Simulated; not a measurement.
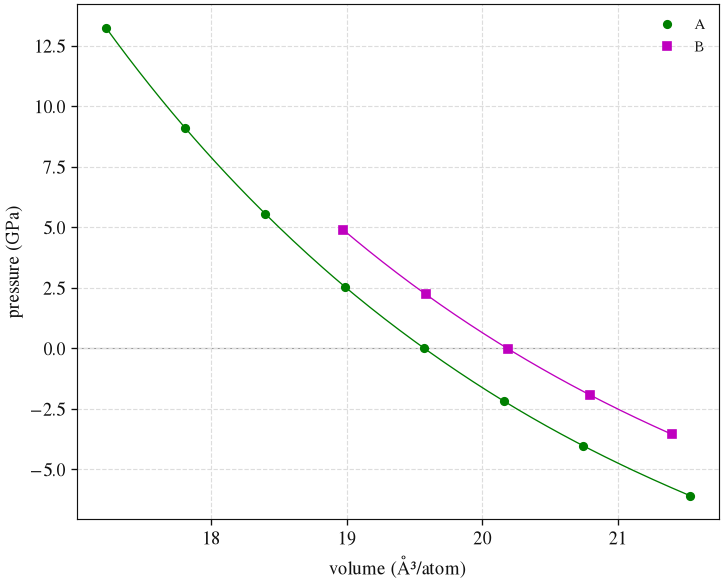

The picture above shows the pressure against volume, with one curve for each functional, for ZnS (space group P6_3mc). The labels are replaced by letters. In alphabetical order the cases are: PBE; r2SCAN.

Method: third-order Birch-Murnaghan fit to density functional energies at scaled volumes of the given relaxed cell, shape and atoms relaxed at each volume (as far as symmetry leaves them free); energies count from the fitted minimum; plane waves with PAW datasets, Γ-centred k mesh. All runs: no spin polarisation.

```
       setting     value
   occupations  Gaussian
smearing width   0.02 eV
```

**Which letter stands for which functional?**

A: r2SCAN; B: PBE.

Caveats: coarse k mesh (r2SCAN).

Run times: 13 of the runs behind this (inputs of 4 to 12 atoms) took 22 to 46 s of wall time each (median 28 s), on 1 to 2 threads of various Arm Neoverse and Intel Xeon processors. The hosts were shared with other jobs. The program was a development build.
